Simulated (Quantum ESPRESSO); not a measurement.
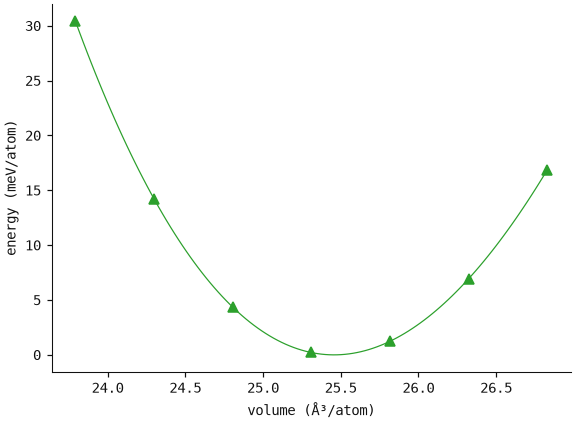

The figure shows the energy against volume.

Computed with Quantum ESPRESSO 7.5: plane-wave DFT, no spin polarisation; energies at scaled volumes of the given cell, shape and fractions fixed, counted from the fit's minimum, third-order Birch-Murnaghan fit. Level: PBE.

### For which of these solids was it computed?
A. NbC, Fm-3m (No. 225)
B. ZrSeS, P3m1 (No. 156)
C. Nb, Fm-3m (No. 225)

B, ZrSeS: energy from 0.21 meV/atom to 30.44 meV/atom, V0 25.46 Å³/atom, B0 79.9 GPa. The others give: NbC, energy from 0.67 meV/atom to 60.76 meV/atom, V0 11.29 Å³/atom, B0 300 GPa; Nb, energy from 0.91 meV/atom to 43.36 meV/atom, V0 18.72 Å³/atom, B0 165 GPa.

For ZrSeS, limits of the calculation: the atomic fractions, and in a volume scan the shape, are frozen while scaling, which makes layered, chain and framework solids too stiff.

Run times: 3 timed runs behind this (PBE equation of state) took 63 s to 10 min of wall time each, on one thread of various AMD EPYC, Arm Neoverse and Intel Xeon processors. Launch command: `OMP_NUM_THREADS=1 pw.x -in pw.in > pw.out`. The hosts were shared, so the times are rough.
